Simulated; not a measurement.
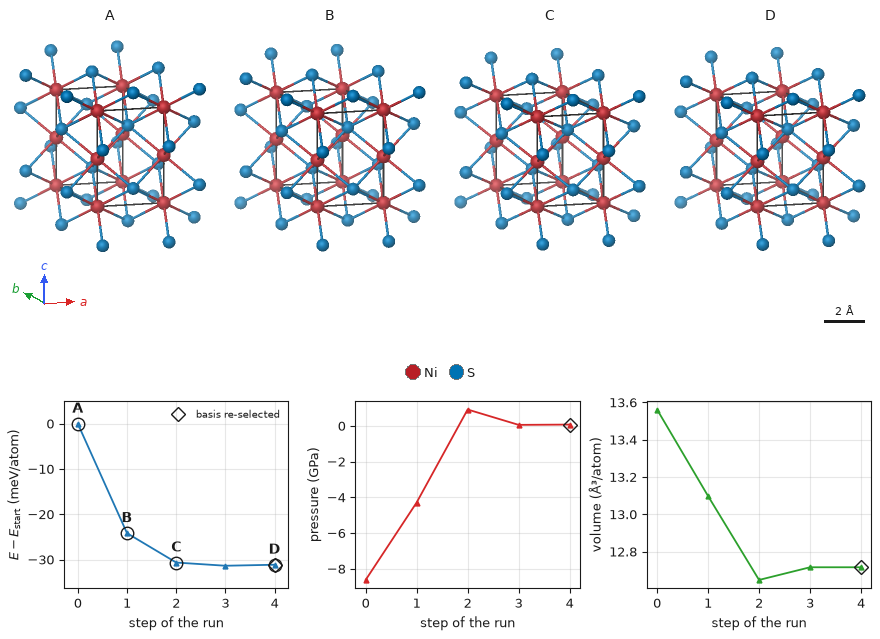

Frames of a relaxation of crystalline NiS (set up in P6_3/mmc) (coarse preliminary run), marked on the history of the run. Style: ball-and-stick. Shown: the cell of the calculation, from a free direction.

Level of theory: DFT PBEsol, scalar-relativistic, plane waves, PAW. (plane-wave cutoff 420 eV; k-point mesh 6 × 6 × 4; occupations gaussian; smearing width 0.1 eV; no spin polarisation; cell and atoms relaxed; force threshold 0.05 eV/Å; at most 80 steps)

What happens along the run?

Answer. Over 3 accepted moves (4 points after the start) the energy falls by 31.1 meV per atom. All forces vanish by symmetry, so only the cell relaxes. Pressure: −8.62 GPa at the start and 0.08 GPa at the end. The SCF was repeated once at an unchanged geometry on a basis and grid sized afresh for the cell, which shifted the energy by 0.2 meV per atom at most. The atoms keep their places relative to the cell (all moves are under 0.005 Å). Cell: a = b 3.425 → 3.407 Å (−0.5 %), c 5.340 → 5.060 Å (−5.2 %). Volume −6.2 %. Some distances before and after: Ni–S 2.386 → 2.339 Å. Bond angles that change, for instance: Ni–S–Ni 68.0° → 65.5°. The space group stays P6_3/mmc (No. 194). The run took 23 s on 1 thread of AMD EPYC (Zen 3), with other jobs on the host, peak memory 0.36 GiB. Energy changes below include the shifts from bases selected anew. From step 0 to 1: volume −3.4 %, energy −24.2 meV per atom. From step 1 to 2: volume −3.4 %, energy −6.5 meV per atom. From step 2 to 4: volume +0.5 %, energy −0.5 meV per atom.
